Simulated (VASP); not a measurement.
Density-of-states run, with input and output: MnRh (part 2 of 2)

MnRh (Pm-3m, 2 atoms in the cell); Kohn-Sham DFT of a periodic cell, SCAN with rVV10, DFT+U, VASP PAW PBE potentials, recommended, spin-polarised (VASP 6.6.1); cutoff 520 eV, 3×3×3 k-mesh, tetrahedron occupations, collinear spins. The structure derives from an entry of the Crystallography Open Database. The settings are looser than a standard set-up, so the numbers are not reference values.

Geometry of the input (Å; fractional positions):
```
3.0440  0.0000  0.0000
0.0000  3.0440  0.0000
0.0000  0.0000  3.0440
Rh 0.5000  0.5000  0.5000
Mn 0.0000  0.0000  0.0000
```

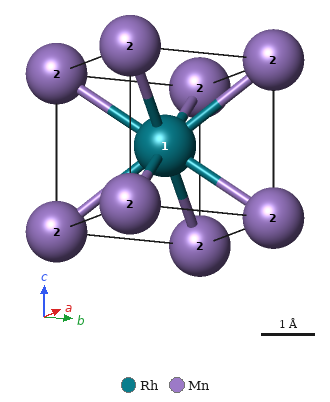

The input geometry (ball-and-stick view of the cell of the calculation, seen at an oblique angle; atoms are numbered from 1 in the order of the input).

## Parts of OUTCAR, continued
```
  o =  0.6408  v =  0.0000 -0.8797  0.0000  0.4754 -0.0000  0.0000  0.0000  0.0000  0.0000  0.0000      0.0000  0.0000  0.0000  0.0000  0.0000  0.0000  0.0000  0.0000  0.0000  0.0000
  o =  0.6408  v =  0.0000 -0.4754  0.0000 -0.8797  0.0000  0.0000  0.0000  0.0000  0.0000  0.0000      0.0000  0.0000  0.0000  0.0000  0.0000  0.0000  0.0000  0.0000  0.0000  0.0000
  o =  0.6408  v =  1.0000  0.0000  0.0000  0.0000  0.0000  0.0000  0.0000  0.0000  0.0000  0.0000      0.0000  0.0000  0.0000  0.0000  0.0000  0.0000  0.0000  0.0000  0.0000  0.0000
  o =  0.6448  v =  0.0000  0.0000  0.0000  0.0000  0.0000  0.0000  0.0000 -0.0206 -0.0000  0.9998      0.0000  0.0000  0.0000  0.0000  0.0000  0.0000  0.0000  0.0000  0.0000  0.0000
  o =  0.6448  v =  0.0000  0.0000  0.0000  0.0000  0.0000  0.0000  0.0000 -0.9998 -0.0000 -0.0206      0.0000  0.0000  0.0000  0.0000  0.0000  0.0000  0.0000  0.0000  0.0000  0.0000
  o =  0.8101  v =  0.0000  0.0000  0.0000  0.0000  0.0000  0.0000 -0.8128 -0.0000  0.5826  0.0000      0.0000  0.0000  0.0000  0.0000  0.0000  0.0000  0.0000  0.0000  0.0000  0.0000
  o =  0.8101  v =  0.0000  0.0000  0.0000  0.0000  0.0000  0.0000  0.5826 -0.0000  0.8128 -0.0000      0.0000  0.0000  0.0000  0.0000  0.0000  0.0000  0.0000  0.0000  0.0000  0.0000
  o =  0.8101  v =  0.0000  0.0000  0.0000  0.0000  0.0000  1.0000  0.0000  0.0000  0.0000  0.0000      0.0000  0.0000  0.0000  0.0000  0.0000  0.0000  0.0000  0.0000  0.0000  0.0000
  o =  0.8321  v =  0.0000 -0.0000 -1.0000  0.0000  0.0005  0.0000  0.0000  0.0000  0.0000  0.0000      0.0000  0.0000  0.0000  0.0000  0.0000  0.0000  0.0000  0.0000  0.0000  0.0000
  o =  0.8321  v =  0.0000  0.0000  0.0005  0.0000  1.0000  0.0000  0.0000  0.0000  0.0000  0.0000      0.0000  0.0000  0.0000  0.0000  0.0000  0.0000  0.0000  0.0000  0.0000  0.0000

atom =   2  type =  2  l = 2

 onsite density matrix

spin component  1

  0.8680  0.0000  0.0000 -0.0000  0.0000
  0.0000  0.8680 -0.0000 -0.0000 -0.0000
  0.0000 -0.0000  0.9368 -0.0000  0.0000
 -0.0000 -0.0000 -0.0000  0.8680  0.0000
  0.0000 -0.0000  0.0000  0.0000  0.9368

spin component  2

  0.0982 -0.0000 -0.0000 -0.0000  0.0000
 -0.0000  0.0982 -0.0000  0.0000  0.0000
 -0.0000 -0.0000  0.0445  0.0000 -0.0000
 -0.0000  0.0000  0.0000  0.0982 -0.0000
  0.0000  0.0000 -0.0000 -0.0000  0.0445

 occupancies and eigenvectors

  o =  0.0445  v =  0.0000  0.0000  0.0000  0.0000  0.0000  0.0000  0.0000  1.0000  0.0000  0.0077      0.0000  0.0000  0.0000  0.0000  0.0000  0.0000  0.0000  0.0000  0.0000  0.0000
  o =  0.0445  v =  0.0000  0.0000  0.0000  0.0000  0.0000  0.0000 -0.0000 -0.0077  0.0000  1.0000      0.0000  0.0000  0.0000  0.0000  0.0000  0.0000  0.0000  0.0000  0.0000  0.0000
  o =  0.0982  v =  0.0000  0.0000  0.0000  0.0000  0.0000  0.0000  0.0980 -0.0000  0.9952 -0.0000      0.0000  0.0000  0.0000  0.0000  0.0000  0.0000  0.0000  0.0000  0.0000  0.0000
  o =  0.0982  v =  0.0000  0.0000  0.0000  0.0000  0.0000  0.0000  0.9952 -0.0000 -0.0980  0.0000      0.0000  0.0000  0.0000  0.0000  0.0000  0.0000  0.0000  0.0000  0.0000  0.0000
  o =  0.0982  v =  0.0000  0.0000  0.0000  0.0000  0.0000  1.0000  0.0000  0.0000  0.0000  0.0000      0.0000  0.0000  0.0000  0.0000  0.0000  0.0000  0.0000  0.0000  0.0000  0.0000
  o =  0.8680  v =  0.0000 -0.9998 -0.0000 -0.0183 -0.0000  0.0000  0.0000  0.0000  0.0000  0.0000      0.0000  0.0000  0.0000  0.0000  0.0000  0.0000  0.0000  0.0000  0.0000  0.0000
  o =  0.8680  v =  0.0000 -0.0183  0.0000  0.9998 -0.0000  0.0000  0.0000  0.0000  0.0000  0.0000      0.0000  0.0000  0.0000  0.0000  0.0000  0.0000  0.0000  0.0000  0.0000  0.0000
  o =  0.8680  v =  1.0000  0.0000  0.0000  0.0000  0.0000  0.0000  0.0000  0.0000  0.0000  0.0000      0.0000  0.0000  0.0000  0.0000  0.0000  0.0000  0.0000  0.0000  0.0000  0.0000
  o =  0.9368  v =  0.0000  0.0000  0.0011 -0.0000 -1.0000  0.0000  0.0000  0.0000  0.0000  0.0000      0.0000  0.0000  0.0000  0.0000  0.0000  0.0000  0.0000  0.0000  0.0000  0.0000
  o =  0.9368  v =  0.0000 -0.0000  1.0000 -0.0000  0.0011  0.0000  0.0000  0.0000  0.0000  0.0000      0.0000  0.0000  0.0000  0.0000  0.0000  0.0000  0.0000  0.0000  0.0000  0.0000

 number of electron      28.0000021 magnetization       4.0000014

 Free energy of the ion-electron system (eV)
  ---------------------------------------------------
  ext. energy  EPLUGINS =         0.00000000
  ---------------------------------------------------
  free energy    TOTEN  =       -50.39248359 eV

  energy without entropy =      -50.39248359  energy(sigma->0) =      -50.39248359

 E-fermi :   9.1225     XC(G=0): -14.3066     alpha+bet :-16.4625

 val. band max:        9.5322255612   @ k =   0.0000   0.0000   0.0000
 cond. band min:       9.0701931943   @ k =   0.3333   0.0000   0.0000
 fundamental gap:     -0.4620323670
 Fermi energy:         9.1224645023

 spin component 1

 k-point     1 :       0.0000    0.0000    0.0000
  band No.  band energies     occupation
      1     -43.3089      1.00000
      2     -43.3089      1.00000
      3     -43.3089      1.00000
      4     -37.8272      1.00000
      5     -37.8269      1.00000
      6     -37.8269      1.00000
      7       1.1096      1.00000
      8       2.9385      1.00000
      9       2.9393      1.00000
     10       5.4387      1.00000
     11       5.4387      1.00000
     12       5.4391      1.00000
     13       7.0697      1.00000
     14       7.0711      1.00000
     15       9.5322      0.87908
     16       9.5322      0.77311
     17       9.5348     -0.06645
     18      18.1799      0.00000
     19      18.1799      0.00000
     20      18.1802      0.00000

 k-point     2 :       0.3333    0.0000    0.0000
  band No.  band energies     occupation
      1     -43.3387      1.00000
      2     -43.3033      1.00000
      3     -43.3033      1.00000
      4     -37.9224      1.00000
      5     -37.8250      1.00000
      6     -37.8246      1.00000
      7       3.0400      1.00000
      8       3.7787      1.00000
      9       3.8906      1.00000
     10       5.4288      1.00000
     11       5.4290      1.00000
     12       5.8033      1.00000
     13       6.1146      1.00000
     14       7.5190      1.00000
     15       8.0186      1.00304
     16       8.0212      1.01371
     17       9.0702      0.10679
     18      12.1929      0.00000
     19      22.1371      0.00000
     20      22.1374      0.00000

 k-point     3 :       0.3333    0.3333    0.0000
  band No.  band energies     occupation
      1     -43.3417      1.00000
      2     -43.3376      1.00000
      3     -43.2997      1.00000
      4     -37.9117      1.00000
      5     -37.9037      1.00000
      6     -37.8184      1.00000
      7       3.3705      1.00000
      8       3.6275      1.00000
      9       4.7289      1.00000
     10       5.0239      1.00000
     11       5.1216      1.00000
     12       6.1404      1.00000
     13       7.1358      1.00000
     14       7.5669      1.00000
     15       7.7224      1.00247
     16       8.7098      0.99730
     17       9.4830     -0.01850
     18      12.6199      0.00000
     19      16.8978      0.00000
     20      20.9115      0.00000

 k-point     4 :       0.3333    0.3333    0.3333
  band No.  band energies     occupation
      1     -43.3356      1.00000
      2     -43.3338      1.00000
      3     -43.3338      1.00000
      4     -37.9042      1.00000
      5     -37.9039      1.00000
      6     -37.9020      1.00000
      7       4.2827      1.00000
      8       4.5974      1.00000
      9       4.5977      1.00000
     10       4.9054      1.00000
     11       4.9058      1.00000
     12       5.2343      1.00000
     13       7.1176      1.00000
     14       7.1188      1.00000
     15       8.2632      1.00004
     16       8.2652      1.00205
     17      11.3719     -0.01486
     18      16.3920      0.00000
     19      16.3927      0.00000
     20      17.8965      0.00000
 Fermi energy:         9.1224645023

 spin component 2

 k-point     1 :       0.0000    0.0000    0.0000
  band No.  band energies     occupation
      1     -37.9679      1.00000
      2     -37.9678      1.00000
      3     -37.9676      1.00000
      4     -37.4028      1.00000
      5     -37.4028      1.00000
      6     -37.4027      1.00000
      7       1.3830      1.00000
      8       5.2135      1.00000
      9       5.2138      1.00000
     10       7.5359      1.00000
     11       7.5359      1.00000
     12       7.5377      1.00000
     13      12.6937      0.00000
     14      12.6938      0.00000
     15      13.6438      0.00000
     16      13.6440      0.00000
     17      13.6440      0.00000
     18      18.7295      0.00000
     19      18.7296      0.00000
     20      18.7296      0.00000

 k-point     2 :       0.3333    0.0000    0.0000
  band No.  band energies     occupation
      1     -38.0078      1.00000
      2     -37.9086      1.00000
      3     -37.9085      1.00000
      4     -37.5026      1.00000
      5     -37.4529      1.00000
      6     -37.4529      1.00000
      7       3.3689      1.00000
      8       5.9167      1.00000
      9       6.0806      1.00000
     10       6.9449      1.00000
     11       6.9468      1.00000
     12       7.8477      1.00000
     13      11.5061      0.00000
     14      12.0831      0.00000
     15      12.1949      0.00000
     16      12.1952      0.00000
     17      13.1542      0.00000
     18      14.7122      0.00000
     19      23.2586      0.00000
     20      23.2587      0.00000

 k-point     3 :       0.3333    0.3333    0.0000
  band No.  band energies     occupation
      1     -38.0841      1.00000
      2     -38.0256      1.00000
      3     -37.8855      1.00000
      4     -37.4709      1.00000
      5     -37.4644      1.00000
      6     -37.4077      1.00000
      7       4.2913      1.00000
      8       5.3173      1.00000
      9       6.5904      1.00000
     10       6.8225      1.00000
     11       7.4998      1.00000
     12       7.6955      1.00000
     13      11.5368      0.00000
     14      12.1075      0.00000
     15      12.4737      0.00000
     16      12.9367      0.00000
     17      13.7255      0.00000
     18      15.0006      0.00000
     19      18.8204      0.00000
     20      22.5796      0.00000

 k-point     4 :       0.3333    0.3333    0.3333
  band No.  band energies     occupation
      1     -38.0307      1.00000
      2     -38.0015      1.00000
      3     -38.0013      1.00000
      4     -37.4814      1.00000
      5     -37.4814      1.00000
      6     -37.4522      1.00000
      7       4.8793      1.00000
      8       5.5250      1.00000
      9       5.5260      1.00000
     10       7.6796      1.00000
     11       7.8215      1.00000
     12       7.8220      1.00000
     13      11.5931      0.00000
     14      11.5934      0.00000
     15      13.5265      0.00000
     16      13.5267      0.00000
     17      14.5091      0.00000
     18      18.1501      0.00000
     19      18.1503      0.00000
     20      19.3724      0.00000

------------------------ aborting loop because EDIFF is reached ----------------------------------------

  FORCE on cell =-STRESS in cart. coord.  units (eV):
  Direction    XX          YY          ZZ          XY          YZ          ZX
  --------------------------------------------------------------------------------------
  -------------------------------------------------------------------------------------
  Total       -0.1128693     -0.1128693     -0.1128693      0.0000000      0.0000000     -0.0000000
  in kB       -6.4113962     -6.4113962     -6.4113962      0.0000000      0.0000000     -0.0000000
  external PRESSURE =      -6.4113962 kB  Pullay stress =       0.0000000 kB

 VOLUME and BASIS-vectors are now :
 -----------------------------------------------------------------------------
  energy-cutoff  :      520.00
  volume of cell :       28.21
      direct lattice vectors                 reciprocal lattice vectors
     3.044000000  0.000000000  0.000000000     0.328515112  0.000000000  0.000000000
     0.000000000  3.044000000  0.000000000     0.000000000  0.328515112  0.000000000
     0.000000000  0.000000000  3.044000000     0.000000000  0.000000000  0.328515112

 POSITION                                       TOTAL-FORCE (eV/Angst)
 -----------------------------------------------------------------------------------
      1.52200      1.52200      1.52200         0.000000      0.000000      0.000000
      0.00000      0.00000      0.00000         0.000000      0.000000      0.000000
 -----------------------------------------------------------------------------------
    total drift:                                0.000000      0.000000     -0.000000

  FREE ENERGIE OF THE ION-ELECTRON SYSTEM (eV)
  ---------------------------------------------------
  free  energy   TOTEN  =       -50.3924835924 eV

  energy  without entropy=      -50.3924835924  energy(sigma->0) =      -50.39248359

 total charge

# of ion       s       p       d       tot
------------------------------------------
    1        0.421   6.254   7.257  13.931
    2        0.380   6.288   4.841  11.509
--------------------------------------------------
tot          0.801  12.542  12.097  25.440

 magnetization (x)

# of ion       s       p       d       tot
------------------------------------------
    1       -0.056  -0.030  -0.131  -0.216
    2        0.046   0.033   4.087   4.166
--------------------------------------------------
tot         -0.010   0.003   3.956   3.949
```

## CONTCAR
```
Rh Mn
   1.00000000000000
     3.0440000000000000    0.0000000000000000    0.0000000000000000
     0.0000000000000000    3.0440000000000000    0.0000000000000000
     0.0000000000000000    0.0000000000000000    3.0440000000000000
  Rh              Mn
     1     1
Direct
     0.5000000000000000    0.5000000000000000    0.5000000000000000
     0.0000000000000000    0.0000000000000000    0.0000000000000000

  0.00000000E+00  0.00000000E+00  0.00000000E+00
  0.00000000E+00  0.00000000E+00  0.00000000E+00
```

## Summary

- outcome: converged
- space group (tolerance 0.01 Å): Pm-3m (221)
- electrons treated: 28
- free energy: −50.3925 eV
- Fermi energy of the self-consistent step: 9.122 eV
- gap on the k-point mesh: none (metallic)
- net moment of the cell: 4.00 μB
- pressure: −0.64 GPa
- largest force (length of the vector): under 0.001 eV/Å
- hardware: 1 thread of Intel Xeon (Sapphire Rapids), 64 GiB of memory available, shared host
- wall time: 41 s
- peak memory: 0.22 GiB

## Notes

Settings noted for this run: k set to [3, 3, 3]; ALGO set to Normal. The settings depart from the standard set-up of this series, which can bear on the numbers.
